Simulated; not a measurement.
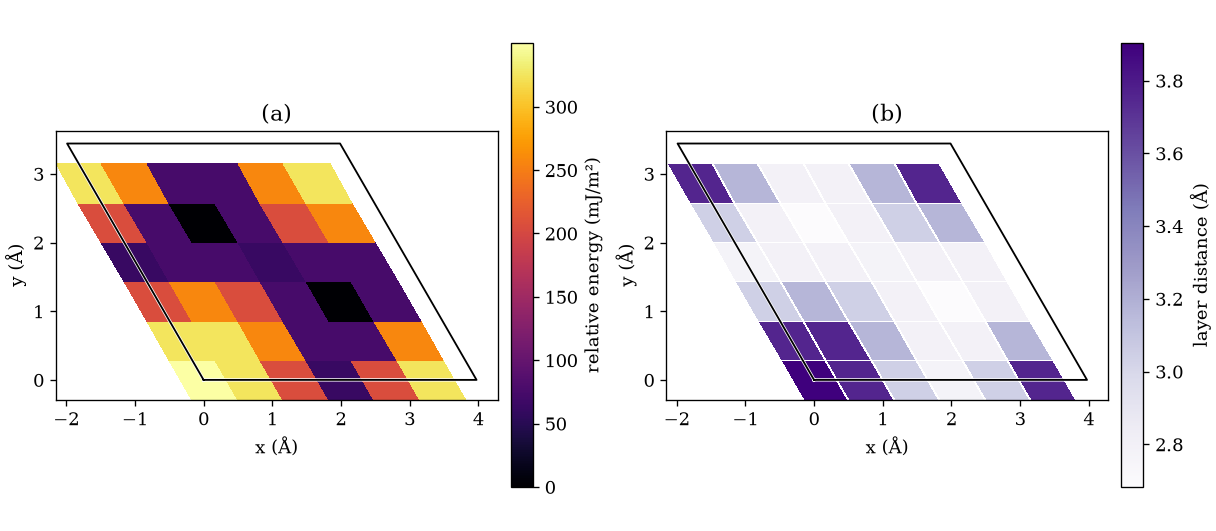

A bilayer of two Te₂Pt sheets (1T type), the upper one turned by 180 degrees about the normal (6 atoms in the cell). 
- The upper layer of a bilayer is slid over the lower one; relaxed at each slide: the heights of all atoms; the origin of the map has Te4 above Te3.
- Places are given modulo a cell vector. The map is drawn in real space over the plane of the slide.
- The scan uses a 6 × 6 grid; 7 points were computed and 29 follow by symmetry.
- All energies are given in mJ/m² relative to the lowest grid point.
- The relaxed layer distance jumps between some neighbouring points.
- The calculation used an electronic-structure code, DFT PBE+D3(BJ), scalar-relativistic, plane waves, PAW. Settings: cutoff 420 eV, k-mesh 9×9×1, gaussian smearing 0.05 eV, no spin polarisation.

Panel (a) is the energy and panel (b) the computed layer distance on the same grid.

In the figure: one coloured cell a grid point, the outline of one cell of the plane.

### How does the layer distance vary over the map, and what is it at the lowest grid point?

It runs from 2.68 Å at (2/6, 4/6) of the cell vectors to 3.90 Å at (0/6, 0/6) of the cell vectors. At the lowest grid point, (2/6, 4/6) of the cell vectors, it is 2.68 Å.

| second ↓, first → | 0/6 | 1/6 | 2/6 | 3/6 | 4/6 | 5/6 |
| --- | --- | --- | --- | --- | --- | --- |
| 5/6 | 3.76 | 3.17 | 2.79 | 2.79 | 3.17 | 3.76 |
| 4/6 | 3.04 | 2.79 | 2.68 | 2.79 | 3.04 | 3.17 |
| 3/6 | 2.78 | 2.79 | 2.79 | 2.78 | 2.79 | 2.79 |
| 2/6 | 3.04 | 3.17 | 3.04 | 2.79 | 2.68 | 2.79 |
| 1/6 | 3.76 | 3.76 | 3.17 | 2.79 | 2.79 | 3.17 |
| 0/6 | 3.90 | 3.76 | 3.04 | 2.78 | 3.04 | 3.76 |

Cost: the run behind this (6 atoms in its input) needed 7.6 min of wall time on 2 threads of AMD EPYC 9R45 (Zen 5). Launch command: `dft run input.yaml --threads 2 --pin off --max-ram 6144MiB --backend cpu --events-out ev --progress --plain --runs-dir out`. The host was shared with other jobs. The program was a development build.
